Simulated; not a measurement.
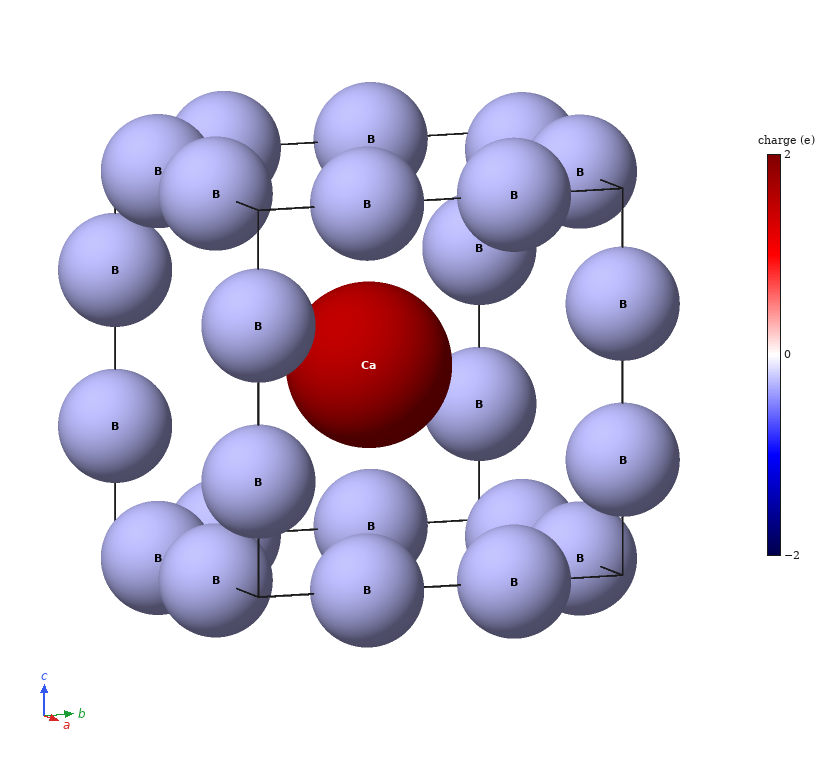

An orthographic spheres-only view of the structure, slightly off an axis. The edges of the simulation cell are marked. The atoms of this CaB$_{6}$ cell are coloured by their Bader charge.

Electronic-structure method: unnamed code, DFT PBEsol, scalar-relativistic, plane waves, PAW. Parameters: a 420 eV plane-wave basis, k-points on a 10×10×10 grid, Gaussian smearing of 0.1 eV, no spin polarisation.

Q: What charges do the elements carry?

A: Most positive: Ca; most negative: B. Charges: about Ca +1.5 e; B -0.3 e.

The initial geometry was a structure as deposited in the Crystallography Open Database. Earlier steps of the study, as a rule a relaxation of our own, may have changed the cell and positions, so they can lie some per cent off the listed ones. A calculation with the program used it as input.

Cost: a run of the PBEsol single point behind this (7 atoms in its input) took 27 s on 2 threads of Intel Xeon Platinum 8488C (Sapphire Rapids), with a peak memory of 0.49 GiB. The host was shared, and the program was a development build.
